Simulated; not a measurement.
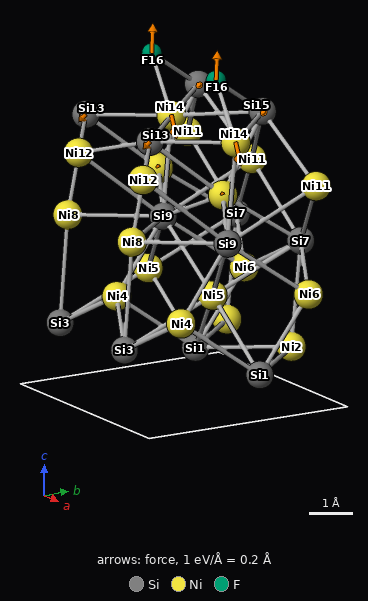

Starting geometry of a slab of composition Si$_{6}$Ni$_{9}$F (cut from the P6_3/mmc phase) with the computed forces as orange arrows. Style: ball-and-stick. Shown: the 2 × 1 repeat of the cell, outlined in the plane, without the vacuum (origin shifted), slightly off an axis.

Case: F put at a hollow Si-Si-Ni site. The slab is the (1 0 1) face of SiNi2 with F on it. 7 atoms are held fixed.

The calculation used DFT PBEsol, scalar-relativistic, plane waves, PAW. Set-up: plane-wave cutoff 420 eV; k-point mesh 8 × 5 × 1; occupations gaussian; smearing width 0.1 eV; no spin polarisation; dipole correction; atoms relaxed in a fixed cell; force threshold 0.03 eV/Å; at most 70 steps.

> What follows when this structure is relaxed?

It isn't relaxed: the largest force vector, on the F atom, is 3.79 eV/Å. The final displacements follow the starting forces only in part (cosine between the two patterns 0.43). After 11 accepted moves (12 points after the start) the energy has fallen by 2.234 eV per cell of the calculation. Largest force component left free by the constraints: 3.5 eV/Å at the start, 0.0098 eV/Å at the end. 1 step only repeated the SCF at the same geometry. The F atom moves most: 1.88 Å at 71° to the normal (+c side). By element the largest moves are F 1.88 Å, Si 0.20 Å, Ni 0.17 Å. The lattice vectors keep their values. Among the contacts that change: F–Si 2.153 → 3.771 Å, F–Ni 1.814 → 3.285 Å, F–Si 1.873 → 1.602 Å, Ni–Si 2.479 → 2.668 Å. Near contacts open, among them: F–Ni (1.81 → 3.29 Å). Among the angles between lasting bonds that change: Si–Ni–Si 102.5° → 93.1°, Si–Ni–Si 80.6° → 89.1°, Si–Ni–Si 100.4° → 107.7°. The run took 9.4 min on 4 threads of Intel(R) Xeon(R) Platinum 8488C (Sapphire Rapids) (shared host), peak memory 2.2 GiB.

Limits of the set-up: the cell has an odd number of electrons but was run without spin polarisation; the periodic images lie only 3.9 Å apart, so the values are limited by the cell's size; an element that often carries a moment was run without spin polarisation.
